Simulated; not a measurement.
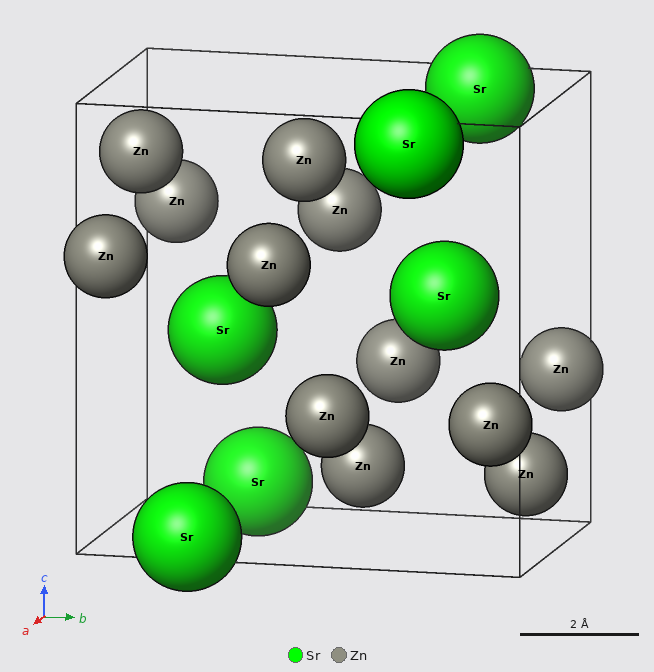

View slightly off an axis, drawn as a spheres-only model. The wireframe shows the conventional unit cell.

SrZn$_{2}$, space group Imma (No. 74), a = 4.779 Å, b = 7.775 Å, c = 7.806 Å, α = 90.00°, β = 90.00°, γ = 90.00°. Provenance: a structure as deposited in the Crystallography Open Database. Earlier steps of the study may have refined or changed the cell and positions. It went into a calculation with the program.

This one geometry was computed with an electronic-structure code (DFT, plane waves, PAW) at three levels of theory: PBE, r2SCAN and LDA.

Which level gives the highest pressure at this volume, and what does that say about its equilibrium volume?

Highest: PBE (0.0 GPa), which points to the largest equilibrium volume. Lowest, with the smallest volume: LDA (-4.5 GPa). Levels within 0.5 GPa of each other can't be told apart.

How does the band gap change with the level of theory?

All levels give a metal.

Collect the results in a table.

| level | cutoff (eV) | k-mesh of the run's cell | gap (eV) | pressure (GPa) |
| --- | --- | --- | --- | --- |
| PBE | 420 | 10×10×10 | metal | 0.0 |
| r2SCAN | 500 | 10×10×10 | metal | -1.2 |
| LDA | 420 | 10×10×10 | metal | -4.5 |

Gaps are taken on the k-mesh, the band path or extra points of each run.

Wall-clock times with 6 atoms in the input: LDA single point, 5.5 min; PBE single point, 5.8 min; r2SCAN single point, 11 min. They ran on one thread of Arm Neoverse V1. Launch command: `dft run input.yaml --threads 1 --pin off --max-ram 2560MiB --backend cpu --events-out ev --progress --plain --runs-dir out`. Each time covers all that its run computed. The hosts were shared, and the program was a development build.
